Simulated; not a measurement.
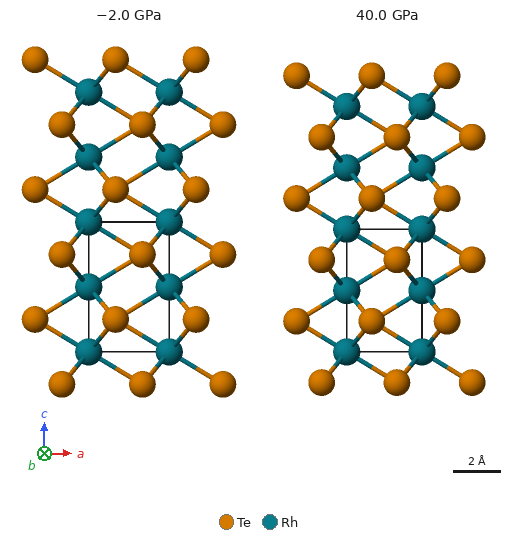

A crystal of TeRh (set up in P6_3/mmc), relaxed (cell and atoms) at several target pressures. The picture shows the first and the last member. The picture is a ball-and-stick view of the cell of the calculation, repeated 1 × 1 × 2 with one cell outlined, seen along the b axis.

Computed with an electronic-structure code: DFT PBEsol, scalar-relativistic, plane waves, PAW. (plane-wave cutoff 420 eV; k-point mesh 12 × 12 × 8; occupations gaussian; smearing width 0.1 eV; no spin polarisation; cell and atoms relaxed; force threshold 0.008 eV/Å)

```csv
pressure (GPa),volume (Å³/atom),a (Å),c (Å)
−2.0,19.765,4.028,5.627
0.0,19.479,4.007,5.604
2.0,19.226,3.989,5.581
5.0,18.870,3.963,5.550
10.0,?,?,?
20.0,17.524,3.861,5.430
40.0,16.321,3.765,5.318
```

### One row is withheld. What does the calculation give there?

Murnaghan's form V = V₀(1 + B′P/B₀)^(−1/B′), with V₀ = 19.479 Å³ from the row at zero pressure, fits the other rows with B₀ = 146 GPa and B′ = 4.62 (largest miss 0.008 Å³). At 10.0 GPa it gives 19.479 × (1 + 4.62 × 10.0/146)^(−1/4.62) = 18.354 Å³ per atom. The calculation gives 18.356 Å³/atom (a = 3.924 Å, c = 5.505 Å). The estimate is 0.002 Å³/atom too low. From the first member to the last: Rh–Te 2.718 → 2.548 Å, Rh–Rh 2.814 → 2.659 Å.

The whole series:

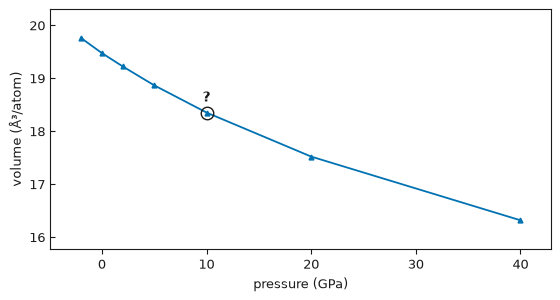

Whether another phase lies lower wasn't checked.

Time and hardware: 7 of the runs behind this (inputs of 4 atoms) took 44 to 80 s of wall time each (median 47 s), on one thread of Arm Neoverse V1 or Intel Xeon Platinum 8259CL (Skylake/Cascade Lake). Of these: PBEsol cell relaxation, 80 s. Launch command: `dft run input.yaml --threads 1 --pin off --max-ram 2560MiB --backend cpu --events-out ev --progress --plain --runs-dir out`. The hosts were shared, so the times are rough. The program was a development build.
